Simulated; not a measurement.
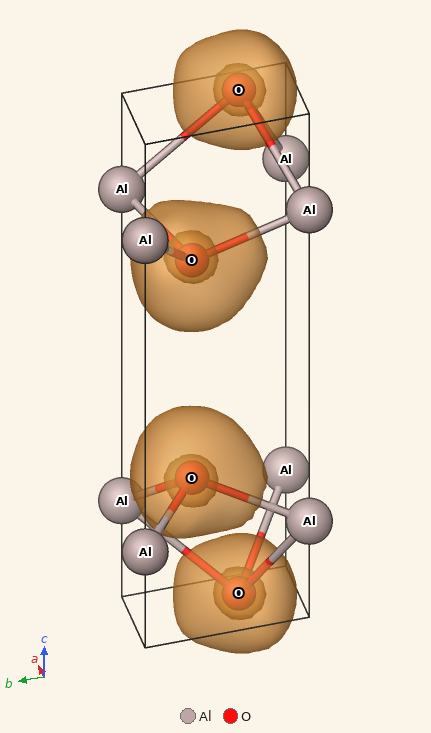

The picture shows: Al2O3. Isosurface of the electron localisation function at 0.7 (orange), seen at an oblique angle. Only the valence region is drawn (cores and ρ < 0.01 e/Å³ removed). Sticks mark near contacts.

Space group P-6m2; a cell that goes back to a database of computed crystals (as listed there, or changed since), not necessarily the ambient phase.

These are results of an electronic-structure code, DFT PBE+D3(BJ), scalar-relativistic, plane waves, PAW, not measurements.

In a PAW calculation such maps are meaningful between the atoms, not at the nuclei.

Question: Identify the bonds, lone pairs and shells in this picture.

Answer: The ELF exceeds this value in two regions on O in which the atom's valence shell and bonds are merged and one region wrapped around O (its valence shell), counted in one cell of 5 atoms. Any copies at cell faces, edges or corners count once. Along the contacts the grid gives the following. Al–O (1.79 Å): the ELF peaks at about 0.85 in the valence shell of O, 0.7 Å from its nucleus, and is about 0.80 at the midpoint.

Question: Does the calculation make it a metal, or give it a gap?

Answer: It is gapped, with a Kohn–Sham gap of 4.6 eV on the k-point mesh, an upper bound to the gap of this method.

The PBE+D3(BJ) cell relaxation behind this (5 atoms in its input) took 74 s of wall time on one thread of Arm Neoverse V2. Command: `dft run input.yaml --threads 1 --pin off --max-ram 2048MiB --backend cpu --events-out ev --progress --plain --runs-dir out`. The host was shared, and the program was a development build.
